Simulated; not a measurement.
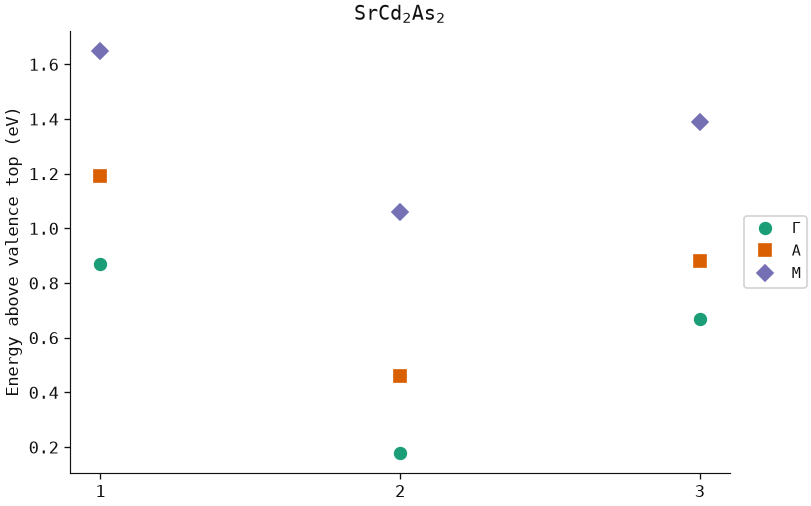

Lowest conduction level at each named k point, counted from the valence-band top at Γ, by several methods on one cell of SrCd₂As₂, space group P-3m1 (No. 164), 5 atoms in the cell, relaxed with r2SCAN; a = 4.478 Å, c = 7.448 Å (hexagonal axes). All runs are without spin-orbit coupling and carry no moments. The names follow the standardised cell of this lattice; in reduced coordinates of the cell that was run, A is (0, 0, 0.5) and M is (0.5, 0, 0).

Which column is which method? They are HSE06, PBE and r2SCAN.

1 is HSE06; 2 is PBE; 3 is r2SCAN.

| method | program | Γ (eV) | A (eV) | M (eV) |
| --- | --- | --- | --- | --- |
| PBE | unnamed code | 0.18 | 0.46 | 1.06 |
| r2SCAN | unnamed code | 0.67 | 0.88 | 1.39 |
| HSE06 | unnamed code | 0.87 | 1.19 | 1.65 |

Does HSE06 shift these levels rigidly from PBE?

The shifts are +0.69 eV at Γ, +0.73 eV at A and +0.59 eV at M, and at points that aren't plotted +0.62 eV (L), +0.61 eV (K) and +0.68 eV (H): over the named points that both runs hold, a spread of 0.14 eV on a mean of 0.65 eV, so one shift describes them only roughly.

Settings. PBE: built-in PAW set, 6×6×4 k mesh, 420 eV cutoff, Fermi-Dirac smearing of 0.02 eV. r2SCAN: built-in PAW set, 6×6×4 k mesh, 500 eV cutoff, fixed occupations. HSE06: built-in PAW set, 6×6×2 k mesh, 420 eV cutoff, fixed occupations.

Spin-orbit coupling is left out, which matters for As. The cell comes from a database of computed structures, and whether it is the stable form of this composition wasn't checked. LDA, GGA and most meta-GGA functionals understate gaps. r2SCAN and HSE06: the PAW data sets were made with another functional. HSE06: the k mesh is coarse, so the values aren't converged, least of all with exact exchange. The names follow the standardised cell of this lattice; in reduced coordinates of the cell that was run, L is (0.5, 0, 0.5), K is (0.333, 0.333, 0) and H is (0.333, 0.333, 0.5).

Wall time of the runs with 5 atoms in the input: PBE single point, 3.2 s; r2SCAN single point, 6.5 s; HSE06 single point, 80 s. They ran on 4 threads of Arm Neoverse V1. Launch command: `dft run input.yaml --threads 4 --pin off --max-ram 4608MiB --backend cpu --events-out ev --progress --plain --runs-dir out`. This isn't a like-for-like benchmark. The hosts were shared, and the program was a development build.
